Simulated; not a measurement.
System: ZrS₂, space group P-3m1 (No. 164).

The given structure:
```xyz
6
Lattice="-3.6300 0.0000 0.0000 -1.8150 -3.1437 0.0000 0.0000 0.0000 11.7000" Properties=species:S:1:pos:R:3 pbc="T T T"
Zr    0.0000    0.0000    8.7750
Zr    0.0000    0.0000    2.9250
S    -1.8150   -1.0479   10.2328
S    -1.8150   -1.0479    4.3828
S    -3.6300   -2.0958    1.4672
S    -3.6300   -2.0958    7.3172
```

Calculation: rigid slide of a crystal across a plane by tilting cell vector c, one fault a cell, unrelaxed, by plane-wave density functional theory with PAW datasets, free energies less that of the undisturbed cell; scalar-relativistic. Level: PBE, no spin polarisation.

- wave cutoff: 420 eV
- k mesh: 8×8×3
- occupations: Gaussian
- smearing width: 0.05 eV
- k shift: (0, 0, 0) (mesh steps)
- start: as given
- height of the cut: 0 (fraction of cell vector c)
- slip vector: (1, 1) (multiples of cell vectors a and b)

Predict the fault energy and shear traction against slip. The slip takes the values 0.0000, 0.0833, 0.1667, 0.2500, 0.3333, 0.4167, 0.5000, 0.5833, 0.6667, 0.7500, 0.8333, 0.9167.

The highest fault energy among the points, a lower bound to the barrier to rigid slip along this vector, is 189 mJ/m² at slip 0.667; a local minimum of 40.2 mJ/m² at slip 0.333 lies on this line, which needn't make it a metastable fault. The shear traction goes from 0.00 GPa at slip 0.0000 to −0.87 GPa at 0.9167, not monotonically, with a high of 1.15 GPa at 0.5000 and a low of −1.46 GPa at 0.8333. The spacing at cut is 2.93 Å.

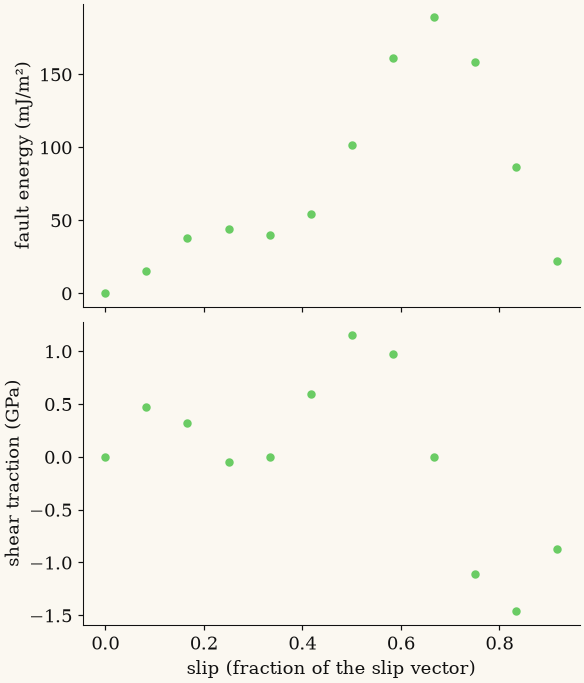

Limits of the calculation: odd k mesh can miss points on the zone edge; reference crystal is not relaxed.

Cost: 12 of the runs behind this (PBE single point; inputs of 6 atoms) took 14 to 36 s of wall time each (median 26 s), on 2 threads of Intel Xeon at 2.5 GHz (Skylake/Cascade Lake). Launch command: `dft run input.yaml --threads 2 --pin off --max-ram 5120MiB --backend cpu --events-out ev --progress --plain --runs-dir out`. The hosts were shared, and the program was a development build.
